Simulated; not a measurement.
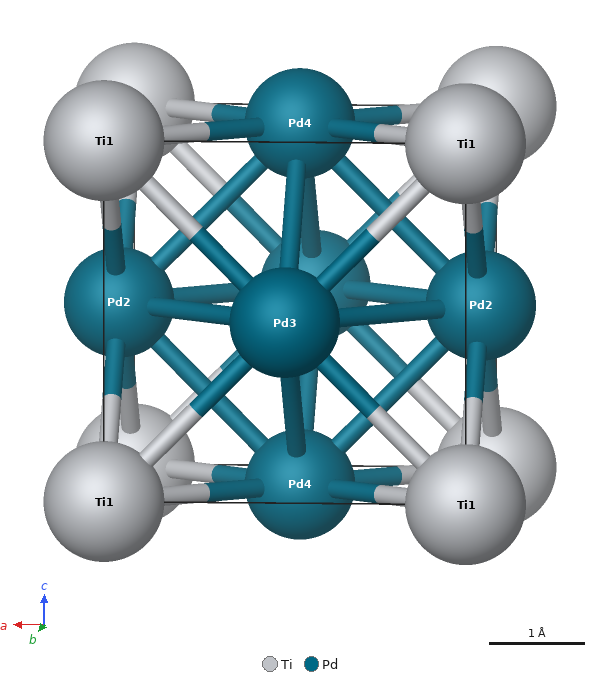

The starting point is solid TiPd3 (set up in Pm-3m) in its unrelaxed database cell. The picture is a ball-and-stick view of the cell of the calculation, seen from a free direction.

Theory: DFT PBE, scalar-relativistic, plane waves, PAW. Settings: plane-wave cutoff 420 eV; occupations gaussian; smearing width 0.1 eV; no spin polarisation. The k-mesh is chosen for each cell (12×12×12, 10×10×10).

The variant: A single atom, Pd4, is moved by 0.23 Å along +a. No relaxation follows.

Input file:
```yaml
crystal:
  lattice:
    - [3.82, 0.0, 0.0]
    - [0.0, 3.82, 0.0]
    - [0.0, 0.0, 3.82]
  atoms:
    - { symbol: Ti, position: [0.0, 0.0, 0.0] }
    - { symbol: Pd, position: [0.0, 0.5, 0.5] }
    - { symbol: Pd, position: [0.5, 0.0, 0.5] }
    - { symbol: Pd, position: [0.5589005236, 0.5, 0.0] }
basis:
  ecutwfc: 420
kpoints:
  mp_grid: { grid: [10, 10, 10] }
hamiltonian:
  xc: pbe
scf:
  occupations: { method: gaussian, width: 0.1 }
output:
  forces: true
  stress: true
  eigenvalues: true
  populations: true
```

> What is the effect?

The energy rises by 67.0 meV per atom. (The two runs use different k-meshes.) The pressure goes from 17.9 to 20.7 GPa. The principal stresses (compression positive) are 21.7 GPa along c, 21.4 GPa along a, 18.9 GPa along b. The largest force is 2.4 eV/Å, on Pd4, along −a. The forces mostly point back along the displacements (cosine −0.79). Among the bonded contacts that change: Pd–Ti 2.701 → 2.547 to 2.865 Å, Pd–Pd 2.701 → 2.547 to 2.865 Å. The space group (tolerance 0.01 Å) goes from Pm-3m (No. 221) to Pmm2 (No. 25).

Drawn alike, the variant:

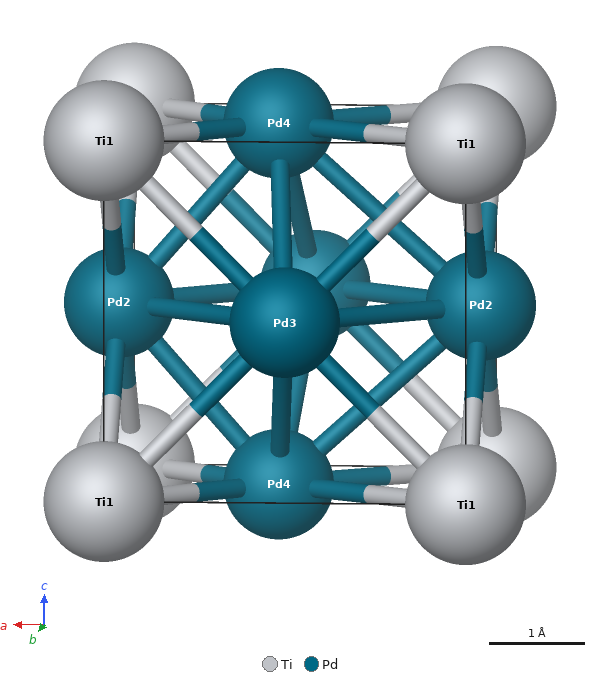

Of two timed runs behind this (PBE single point; inputs of 4 atoms), the shorter took 7.3 s of wall time and the longer 29 s, on one thread (processor not recorded). The program was a development build.
